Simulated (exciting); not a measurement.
Input of the run:

```xml
<input>
  <title>MoS2</title>
  <structure speciespath="./" tshift="false">
    <crystal scale="1">
      <basevect>6.099024098359 0.000000000000 0.000000000000</basevect>
      <basevect>-3.049512049180 5.281909807360 0.000000000000</basevect>
      <basevect>0.000000000000 0.000000000000 11.928845932780</basevect>
    </crystal>
    <species speciesfile="Mo.xml" rmt="2.3">
      <atom coord="0.000000000000 0.000000000000 0.500000000000"/>
    </species>
    <species speciesfile="S.xml" rmt="1.9">
      <atom coord="0.666666666700 0.333333333300 0.744680680000"/>
      <atom coord="0.333333333300 0.666666666700 0.255319320000"/>
    </species>
  </structure>
  <groundstate do="fromscratch" ngridk="9 9 4" rgkmax="7.5" gmaxvr="14" lmaxapw="10" lmaxmat="10" lmaxvr="8" xctype="GGA_PBE" stype="Fermi Dirac" swidth="0.00183747" nempty="16" ValenceRelativity="iora*" epsengy="1e-05" epspot="1e-05" maxscl="60" outputlevel="normal"/>
  <properties>
    <bandstructure>
      <plot1d>
        <path steps="80">
          <point coord="0 0 0" label="G"/>
          <point coord="0.5 0 0" label="M"/>
          <point coord="0.3333333333 0.3333333333 0" label="K"/>
          <point coord="0 0 0" label="G"/>
          <point coord="0 0 0.5" label="A"/>
          <point coord="0.5 0 0.5" label="L"/>
          <point coord="0.3333333333 0.3333333333 0.5" label="H"/>
          <point coord="0 0 0.5" label="A" breakafter="true"/>
          <point coord="0.5 0 0.5" label="L"/>
          <point coord="0.5 0 0" label="M" breakafter="true"/>
          <point coord="0.3333333333 0.3333333333 0" label="K"/>
          <point coord="0.3333333333 0.3333333333 0.5" label="H"/>
        </path>
      </plot1d>
    </bandstructure>
    <dos nwdos="300" winddos="-0.6 0.5" inttype="tetra" ngrdos="100" nsmdos="2"/>
  </properties>
</input>
```

System: CdI2-type MoS2, space group P-3m1, 3 atoms in the cell.

Method: PBE, all-electron LAPW+lo, shipped species files, valence relativity iora*, no spin polarisation, no spin-orbit coupling, 9×9×4 k mesh, Fermi-Dirac smearing of 0.05 eV (exciting sodium).

What does the calculation give for the electronic structure? The path is Γ–M–K–Γ–A–L–H–A|L–M|K–H.

A metal: 3 bands cross the Fermi level along this path. At M the nearest levels lie 1.71 eV below and 0.94 eV above the Fermi level. The density of states is about 1 per eV and cell at the Fermi level (mean within 0.1 eV) and changes fast nearby: within 0.3 eV it runs from 0.85 to 2.5 per eV and cell.

Spin-orbit coupling is left out, which matters for Mo. The usual form of MoS2 is the layered 2H or 3R polytype. Bands are joined in order of energy, so crossings between the computed points show as kinks or gaps.

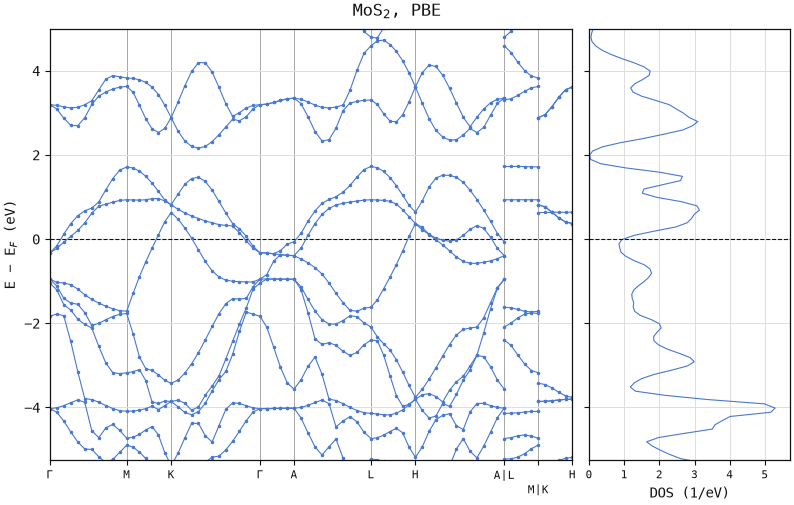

Band structure and density of states. Energies are counted from the Fermi level.

Cost: the PBE band structure behind this (3 atoms in its input) took 2.7 min on one thread of Intel Xeon Platinum 8488C (Sapphire Rapids). Command: `OMP_NUM_THREADS=1 exciting_smp`. The host was shared with other jobs.
